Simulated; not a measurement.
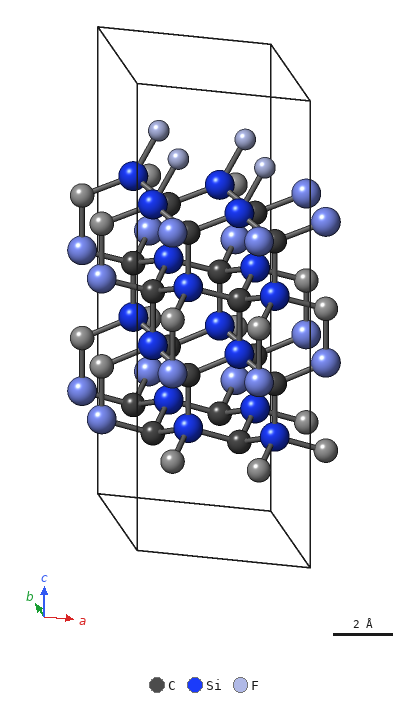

The structure as given in the input (ball-and-stick view of the 2 × 2 repeat of the cell, with the vacuum cut short, seen slightly off an axis; neighbours outside the cell are drawn fainter). An atom can appear more than once, as a periodic image.

Run report: Si4C4F, geometry relaxation (part 1 of 3)

System: Si4C4F (slab, 9 atoms in the cell).
Method: DFT PBE, scalar-relativistic, plane waves, PAW, PAW set soft_1, spin-polarised.

The structure derives from an entry of the Crystallography Open Database. The input holds or restrains some coordinates. Forces given for the steps count only the free coordinates. Figures and captions count atoms from 1; the log counts them from 0 in places.

### The input
```yaml
crystal:
  lattice:
    - [3.0920147287, 0.0, 0.0]
    - [-1.5460073644, 2.6777633039, 0.0]
    - [0.0, 0.0, 23.7337141879]
  atoms:
    - { symbol: C, position: [0.3333333333, 0.6666666667, 0.1685366213] }
    - { symbol: Si, position: [0.6666666667, 0.3333333333, 0.1950728271] }
    - { symbol: C, position: [0.6666666667, 0.3333333333, 0.275427201] }
    - { symbol: Si, position: [0.3333333333, 0.6666666667, 0.3019634068] }
    - { symbol: C, position: [0.3333333333, 0.6666666667, 0.3835926893] }
    - { symbol: Si, position: [0.6666666667, 0.3333333333, 0.4085741595] }
    - { symbol: C, position: [0.6666666667, 0.3333333333, 0.4915764918] }
    - { symbol: Si, position: [0.3333333333, 0.6666666667, 0.5154572138] }
    - { symbol: F, position: [0.6666666667, 0.8333333333, 0.5815181823], spin: 1.0 }
basis:
  ecutwfc: 420
kpoints:
  mp_grid: { grid: [9, 9, 1] }
hamiltonian:
  xc: pbe
  pseudopotentials: { kind: paw, paw: { folder: soft_1 } }
scf:
  occupations: { method: gaussian, width: 0.05 }
output:
  forces: true
  eigenvalues: true
  populations: true
magnetization:
  spin_polarized: true
relax:
  adjacent_minimum: "off"
  f_tol: 0.025
  max_steps: 16
  constraints: [{ sites: [0, 1, 2, 3, 4, 5, 6, 7] }, { sites: [8], fix: xy }]
efield:
  axis: 3
  dipole_correction: true
  ramp_width: 0.04
```

Hardware: 1 thread of Arm Neoverse V2, 24 GiB of memory available, shared host.

Run as:
```bash
dft run input.yaml --threads 1 --pin off --max-ram 3072MiB --backend cpu --events-out ev --progress --plain --runs-dir out
```

### What the program printed
```
Engine: dft, aarch64-unknown-linux-gnu
Pseudopotentials: kind: paw
Pseudopotential: C, paw, valence charge 4, recommended cutoff 420 eV (normal), [file]
Pseudopotential: Si, paw, valence charge 4, recommended cutoff 420 eV (normal), [file]
Pseudopotential: F, paw, valence charge 7, recommended cutoff 420 eV (normal), [file]
Functional definition: PBE
  parameter kappa = 0.804
  parameter beta = 0.06672455060314922
  exchange = pbe_x(kappa = kappa, mu = beta*pi^2/3)
  correlation = pbe_c(beta = beta)
Crystal: 9 atoms, lattice volume = 196.508 Å³
Basis set: ecut = 420 eV, 3799 PW (Γ), exchange–correlation on 48×48×320 points (8 copies of the dense FFT grid, shifted against one another)
Bands: 29, of which v1, the nominal top of the filled ones, is band 20 counted from 1 (19 counted from 0)
Symmetry: 2 space group operations
k-points: 25 of 81 (time reversal used)
Non-local potential: C, projectors of the file, l = 0: 2, l = 1: 2, l = 2: 1
Non-local potential: Si, projectors of the file, l = 0: 2, l = 1: 2, l = 2: 1
Non-local potential: F, projectors of the file, l = 0: 2, l = 1: 2, l = 2: 1
PAW form: soft (Blöchl's): semilocal exchange-correlation on the pseudo side does not see the compensation charge
PAW one-centre angular grid: C, 110 points (default); XC on 64 Gauss nodes
PAW one-centre angular grid: Si, 110 points (default); XC on 64 Gauss nodes
PAW one-centre angular grid: F, 110 points (default); XC on 64 Gauss nodes
Initial density: superposition of atomic densities (neutral atoms: chi_scale 0, normalization atom)
Starting moments: Σ|m| = 1 μB on 1 of 9 sites
Initial wavefunctions: pseudopotential atomic-orbital guess
Functional: x = pbe(κ = 0.804, μ = 0.2195149727645171), c = pbe(β = 0.06672455060314922)
SCF iter   1: F=—  HF=-4361.307914 eV  |F-HF|=—  |Δ(HF+E_count)|=         —  Δρ=6.08e-2 (↑4.87e-2 ↓6.08e-2)  dr2=2.27e1  dr2_m=1.08e0  M=0.002 μB ∫|m|=0.176 μB  β_m=0.30  ethr=3.10e-3  p=0.000 e·Å  D=9.94e-9 V/Å  ΔV_dip=-0.00 eV  dr2_dipole=1.44e-1  V_vac-E_F(+/−)=9.39/9.39 eV  ⟨swp⟩=10.2  Hψ=10066  notcnv=0  defer=6
efield: sawtooth ramp at fractional position 0.8550 (placed from the atoms, in the widest stretch of the axis that holds none; the zero of the levels goes with the place), width 0.0400; the density the first Hamiltonian is built on has a dipole p = 0.000 e·Å; the dipole correction subtracts the counter field D = 9.94e-9 V/Å, which shifts the + side's vacuum level by -0.00 eV against the − side's; the planar-averaged density in the ramp window peaks in size at 9.1e-8 e/Å³
preconditioner: auto → LDOS  [metal: Δε(μ)=0.043 eV  Ē_g=12.594 eV  σ=0.050 eV  W_gap=0.40  n_scr=14 (ndim 8)  ℏωp=16.3 eV  f_vac=0.463  D(μ)=5.14/eV (n_scr^D=16)]
spin=Collinear: LDOS preconditioning applied to the charge; magnetization (m = ρ↑ − ρ↓) channel mixes plain (no charge-response kernel on spin).
SCF iter   2: F=—  HF=-4356.148294 eV  |F-HF|=—  |Δ(HF+E_count)|=    5.16e0  Δρ=3.09e-2 (↑3.06e-2 ↓3.09e-2)  dr2=5.85e0  dr2_m=5.56e-1  M=0.007 μB ∫|m|=0.161 μB  β_m=0.30  ethr=3.10e-3  p=-0.014 e·Å  D=-1.30e-2 V/Å  ΔV_dip=0.31 eV  dr2_dipole=7.43e-2  V_vac-E_F(+/−)=9.13/8.82 eV  ⟨swp⟩=4.0  Hψ=3974  notcnv=0  defer=184  κ⁻¹=1.0e0(r=1)
preconditioner: auto → none  [insulator: Δε(μ)=0.058 eV  Ē_g=12.449 eV  σ=0.050 eV  W_gap=0.56  n_scr=14 (ndim 8)  ℏωp=16.5 eV  f_vac=0.463  D(μ)=5.86/eV (n_scr^D=16)  ε∞_Penn≈2.8]
SCF iter   3: F=—  HF=-4354.780194 eV  |F-HF|=—  |Δ(HF+E_count)|=    1.37e0  Δρ=1.94e-2 (↑1.94e-2 ↓1.65e-2)  dr2=8.62e0  dr2_m=2.63e-1  M=0.126 μB ∫|m|=0.210 μB  β_m=0.30  ethr=3.10e-3  p=-0.113 e·Å  D=-1.04e-1 V/Å  ΔV_dip=2.47 eV  dr2_dipole=4.33e0  V_vac-E_F(+/−)=9.63/7.16 eV  ⟨swp⟩=3.9  Hψ=3130  notcnv=0  defer=186  κ⁻¹=2.6e-1(r=2)
SCF iter   4: F=—  HF=-4354.807398 eV  |F-HF|=—  |Δ(HF+E_count)|=   2.72e-2  Δρ=1.35e-2 (↑1.28e-2 ↓1.35e-2)  dr2=1.26e0  dr2_m=1.80e-1  M=0.083 μB ∫|m|=0.173 μB  β_m=0.30  ethr=3.10e-3  p=0.051 e·Å  D=4.69e-2 V/Å  ΔV_dip=-1.11 eV  dr2_dipole=6.94e-1  V_vac-E_F(+/−)=6.55/7.66 eV  ⟨swp⟩=4.0  Hψ=2723  notcnv=0  defer=182  κ⁻¹=1.9e-2(r=3)
SCF iter   5: F=—  HF=-4354.711076 eV  |F-HF|=—  |Δ(HF+E_count)|=   9.63e-2  Δρ=9.44e-3 (↑9.44e-3 ↓9.10e-3)  dr2=6.90e-1  dr2_m=1.05e-1  M=0.205 μB ∫|m|=0.276 μB  β_m=0.30  ethr=3.10e-3  p=-0.016 e·Å  D=-1.49e-2 V/Å  ΔV_dip=0.35 eV  dr2_dipole=3.56e-1  V_vac-E_F(+/−)=7.48/7.13 eV  ⟨swp⟩=2.4  Hψ=2008  notcnv=0  defer=176  κ⁻¹=3.1e-3(r=4)
SCF iter   6: F=—  HF=-4354.669380 eV  |F-HF|=—  |Δ(HF+E_count)|=   4.17e-2  Δρ=8.30e-3 (↑6.83e-3 ↓8.30e-3)  dr2=2.33e-1  dr2_m=8.99e-2  M=0.448 μB ∫|m|=0.499 μB  β_m=0.30  ethr=1.77e-3  p=-0.058 e·Å  D=-5.37e-2 V/Å  ΔV_dip=1.27 eV  dr2_dipole=1.40e-1  V_vac-E_F(+/−)=7.99/6.72 eV  ⟨swp⟩=2.4  Hψ=1908  notcnv=0  defer=188  κ⁻¹=8.9e-4(r=5)
SCF iter   7: F=—  HF=-4354.683087 eV  |F-HF|=—  |Δ(HF+E_count)|=   1.37e-2  Δρ=9.19e-3 (↑9.19e-3 ↓9.17e-3)  dr2=2.17e-2  dr2_m=1.49e-1  M=0.850 μB ∫|m|=0.886 μB  β_m=0.30  ethr=5.97e-4  p=-0.104 e·Å  D=-9.56e-2 V/Å  ΔV_dip=2.27 eV  dr2_dipole=8.18e-3  V_vac-E_F(+/−)=8.78/6.51 eV  ⟨swp⟩=3.9  Hψ=2183  notcnv=0  defer=182  κ⁻¹=3.4e-4(r=6)
SCF iter   8: F=—  HF=-4354.773023 eV  |F-HF|=—  |Δ(HF+E_count)|=   8.99e-2  Δρ=8.48e-3 (↑8.48e-3 ↓8.29e-3)  dr2=4.49e-3  dr2_m=1.26e-1  M=0.991 μB ∫|m|=1.019 μB  β_m=0.30  ethr=5.57e-5  p=-0.122 e·Å  D=-1.12e-1 V/Å  ΔV_dip=2.66 eV  dr2_dipole=5.63e-4  V_vac-E_F(+/−)=8.97/6.31 eV  ⟨swp⟩=3.4  Hψ=3187  notcnv=0  defer=185
Mixer restart at iter 8: flushing history
spin-set hold released at iteration 8 (site moments contracting): the magnetisation degrees of freedom join the quasi-Newton model from the next iteration; the mixer history was flushed
SCF iter   9: F=—  HF=-4354.846835 eV  |F-HF|=—  |Δ(HF+E_count)|=   7.38e-2  Δρ=6.67e-3 (↑6.34e-3 ↓6.67e-3)  dr2=1.09e-2  dr2_m=7.60e-2  M=1.000 μB ∫|m|=1.027 μB  β_m=0.51  ethr=1.15e-5  p=-0.111 e·Å  D=-1.03e-1 V/Å  ΔV_dip=2.43 eV  dr2_dipole=7.24e-3  V_vac-E_F(+/−)=8.64/6.20 eV  ⟨swp⟩=2.7  Hψ=2832  notcnv=0  defer=181  κ⁻¹=1.0e0(r=1)
density mixer auto → broyden: gapped, with few screened modes (density of states about μ 0.49 of a free-electron gas's, 14 screened modes)
SCF iter  10: F=—  HF=-4354.917544 eV  |F-HF|=—  |Δ(HF+E_count)|=   7.07e-2  Δρ=4.14e-3 (↑4.14e-3 ↓3.42e-3)  dr2=4.70e-2  dr2_m=2.46e-2  M=0.999 μB ∫|m|=1.028 μB  β_m=1.20  ethr=1.15e-5  p=-0.148 e·Å  D=-1.37e-1 V/Å  ΔV_dip=3.24 eV  dr2_dipole=2.46e-2  V_vac-E_F(+/−)=9.17/5.93 eV  ⟨swp⟩=4.3  Hψ=3752  notcnv=0  defer=186  κ⁻¹=7.7e-2(r=2)
SCF iter  11: F=—  HF=-4354.951783 eV  |F-HF|=—  |Δ(HF+E_count)|=   3.42e-2  Δρ=3.18e-4 (↑3.18e-4 ↓3.05e-4)  dr2=1.71e-3  dr2_m=3.49e-5  M=1.000 μB ∫|m|=1.040 μB  β_m=1.20  ethr=1.15e-5  p=-0.137 e·Å  D=-1.26e-1 V/Å  ΔV_dip=2.98 eV  dr2_dipole=6.19e-4  V_vac-E_F(+/−)=8.73/5.75 eV  ⟨swp⟩=3.4  Hψ=3915  notcnv=0  defer=191  κ⁻¹=2.7e-3(r=3)
SCF iter  12: F=—  HF=-4354.951652 eV  |F-HF|=—  |Δ(HF+E_count)|=   1.31e-4  Δρ=1.97e-4 (↑1.97e-4 ↓1.75e-4)  dr2=3.24e-4  dr2_m=1.93e-6  M=1.000 μB ∫|m|=1.040 μB  β_m=1.20  ethr=4.38e-6  p=-0.140 e·Å  D=-1.29e-1 V/Å  ΔV_dip=3.05 eV  dr2_dipole=4.19e-5  V_vac-E_F(+/−)=8.76/5.71 eV  ⟨swp⟩=2.1  Hψ=1718  notcnv=0  defer=186  κ⁻¹=1.6e-3(r=4)
SCF iter  13: F=—  HF=-4354.951665 eV  |F-HF|=—  |Δ(HF+E_count)|=   1.31e-5  Δρ=1.14e-4 (↑1.14e-4 ↓1.11e-4)  dr2=8.03e-5  dr2_m=7.90e-7  M=1.000 μB ∫|m|=1.039 μB  β_m=1.20  ethr=8.31e-7  p=-0.142 e·Å  D=-1.30e-1 V/Å  ΔV_dip=3.09 eV  dr2_dipole=5.98e-6  V_vac-E_F(+/−)=8.79/5.69 eV  ⟨swp⟩=2.4  Hψ=2046  notcnv=0  defer=186  κ⁻¹=3.1e-4(r=5)
SCF iter  14: F=—  HF=-4354.951715 eV  |F-HF|=—  |Δ(HF+E_count)|=   4.93e-5  Δρ=5.38e-5 (↑5.38e-5 ↓5.38e-5)  dr2=1.69e-5  dr2_m=2.39e-7  M=1.000 μB ∫|m|=1.038 μB  β_m=1.20  ethr=2.06e-7  p=-0.142 e·Å  D=-1.30e-1 V/Å  ΔV_dip=3.10 eV  dr2_dipole=1.98e-6  V_vac-E_F(+/−)=8.78/5.69 eV  ⟨swp⟩=2.5  Hψ=2166  notcnv=0  defer=186  κ⁻¹=6.4e-5(r=6)
SCF iter  15: F=-4354.951741 eV  HF=-4354.951735 eV  |F-HF|=6.20e-6  |Δ(HF+E_count)|=   2.04e-5  Δρ=2.21e-5 (↑2.20e-5 ↓2.21e-5)  dr2=1.86e-6  dr2_m=1.77e-8  M=1.000 μB ∫|m|=1.038 μB  ethr=4.01e-8  p=-0.142 e·Å  D=-1.30e-1 V/Å  ΔV_dip=3.09 eV  dr2_dipole=5.76e-8  V_vac-E_F(+/−)=8.78/5.68 eV  ⟨swp⟩=19.0  Hψ=10244  notcnv=0
SCF 1 converged in 15 iterations: F = -4354.951741 eV  dr2 = 1.86e-6
  greatest PAW one-centre occupation: 0.932 electrons in one spin orbital (limit 2), on the F atom at site 8 (counted from 0), in its partial waves of l = 0
relax step   1: F+E_penalty+E_count = -4354.95174125 eV  Δ(F+E_penalty+E_count) = +0.000e0 eV  max|allowed force component| = 1.933e0 eV/Å  Δτ_max = 0.0000 Å  (15 SCF iters, dr2 threshold 1.56e-5 eV, accepted)
Initial density: handed on by an earlier stage of this run
Starting moments: Σ|m| = 1 μB on 1 of 9 sites; this step starts from the density that it was given
Initial wavefunctions: those handed on with the density
iter 1 solved again at ethr=5.67e-5 eV; its pass at ethr=3.10e-3 eV (dr2=2.21e-2 eV) is discarded
```
